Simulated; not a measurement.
Ti2InC

Input

```
crystal:
  lattice:
    - [3.1355898063, 0.0, 0.0]
    - [-1.5677949031, 2.7155004281, 0.0]
    - [0.0, 0.0, 14.13051323]
  atoms:
    - { symbol: Ti, position: [0.66666667, 0.33333333, 0.57876047] }
    - { symbol: Ti, position: [0.66666667, 0.33333333, 0.92123953] }
    - { symbol: Ti, position: [0.33333333, 0.66666667, 0.07876047] }
    - { symbol: Ti, position: [0.33333333, 0.66666667, 0.42123953] }
    - { symbol: In, position: [0.66666667, 0.33333333, 0.25] }
    - { symbol: In, position: [0.33333333, 0.66666667, 0.75] }
    - { symbol: C, position: [0.0, 0.0, 0.5] }
    - { symbol: C, position: [0.0, 0.0, 0.0] }
basis:
  ecutwfc: 420
kpoints:
  mp_grid: { grid: [15, 15, 4] }
hamiltonian:
  xc: pbe
scf:
  occupations: { method: gaussian, width: 0.1 }
output:
  forces: true
  stress: true
  eigenvalues: true
  write_density: true
  write_potential: true
  elf: true
  volumetric_format: npy
relax:
  adjacent_minimum: "off"
  f_tol: 0.005
  max_steps: 80
  cell: { stress_tol: 0.05 }
```

Command:

```sh
dft run input.yaml --threads 2 --pin off --max-ram 5120MiB --backend cpu --events-out ev --progress --plain --runs-dir out
```

Below, planes, directions and counts refer to the conventional cell (a = 3.14 Å, b = 3.14 Å, c = 14.21 Å, α = 90.00°, β = 90.00°, γ = 120.00°).

The fields are those of the relaxed geometry.

Space group P6₃/mmc; a structure from a database of computed crystals, not necessarily the ambient phase; computed without spin polarisation.

Level of theory: DFT PBE, scalar-relativistic, plane waves, PAW.

In a PAW calculation such maps are meaningful between the atoms, not at the nuclei.

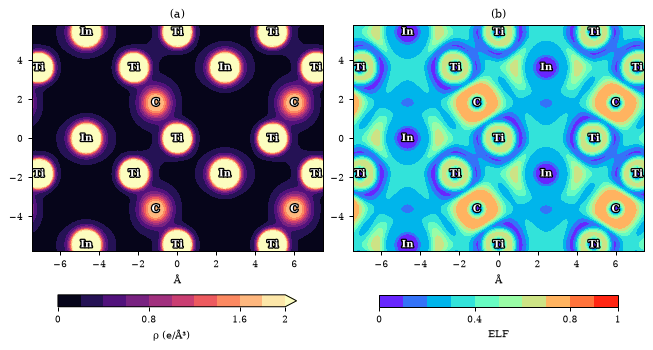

Figure 1. (a) valence pseudo-density; (b) electron localisation function on the (110) plane of the conventional cell.

**What do the fields say about this system?**

- The section cuts through Ti, In and C sites.
- Ti–C (2.13 Å): ρ is about 0.54 e/Å³ halfway; the ELF peaks at about 0.80 in the valence shell of C, 0.7 Å from its nucleus, and is about 0.25 at the midpoint.
- Ti–Ti (2.87 Å): ρ is about 0.23 e/Å³ halfway; the ELF is about 0.20 at the midpoint: no shared electron pair shows on this line.
- Ti–In (3.04 Å): the density is about 0.19 e/Å³ at the midpoint; the ELF is about 0.40 at the midpoint.
- Between the atoms the lowest density in this plane is 0.09 e/Å³.
- The features right at Ti lie inside the PAW spheres, where the map follows smoothed inner orbitals and isn't to be read closely.

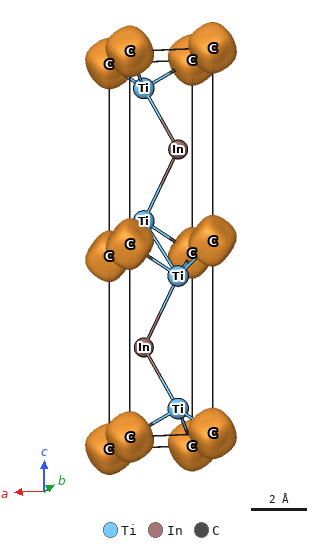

Figure 2. Isosurface of the ELF at 0.75 (orange), seen at an oblique angle. Core shells and regions of very low density are left out. Sticks mark near contacts.

**Where are the electrons localised?**

At this value the surface marks out two regions wrapped around C (the valence shell of each), counted in one cell of 8 atoms. Regions shared between cells count once.

**Does the calculation give a band gap?**

It has no gap at the Fermi level at this level of theory.

Timing: a run of the PBE cell relaxation behind this (8 atoms in its input) took 2.6 min on 2 threads of Intel Xeon at 2.7 GHz, with a peak memory of 0.73 GiB. The host was shared with other jobs. The program was a development build.
